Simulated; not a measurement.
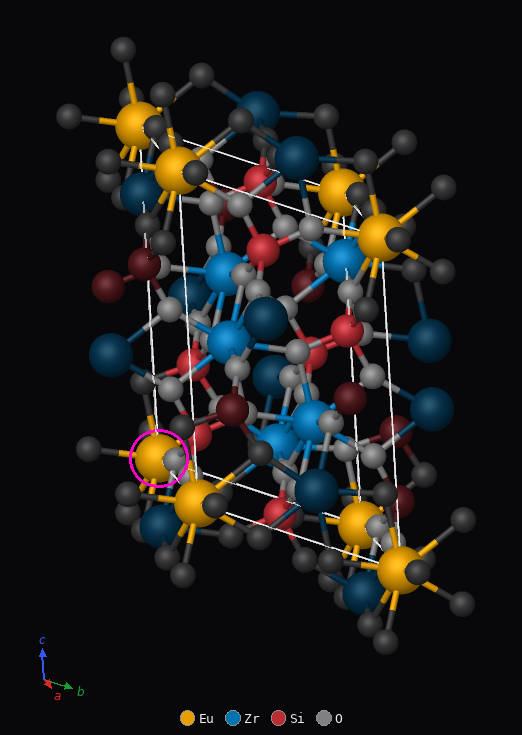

Crystal structure, ball-and-stick style, seen slightly off an axis. One simulation cell is framed, with atoms on its boundary repeated. Outside the box, the atoms bonded to those within are drawn, in fainter colours.

The cell measures a = 6.678 Å, b = 6.678 Å, c = 10.195 Å, α = 109.12°, β = 109.12°, γ = 90.00°.

The composition is EuZr5Si6O24.

**How is Si coordinated?**

Four O in a distorted tetrahedral arrangement at about 1.6 Å.

**What sits at the ringed site, and what is around it?**

It is the only europium atom in the cell, bonded to eight O at about 2.2 to 2.4 Å.

**Describe the bonded network.**

The bonds build a three-dimensional framework.

The model was built from a structure listed in the Materials Project, repeated into a supercell with a point defect put in. The atoms were relaxed in a fixed cell with the program, DFT PBE+U, scalar-relativistic, plane waves, PAW.

A run of the PBE+U relaxation behind this (36 atoms in its input) took 86 s (wall time) on 8 threads of Arm Neoverse V1, with a peak memory of 3 GiB. The host was shared, so the time is rough. The program was a development build.
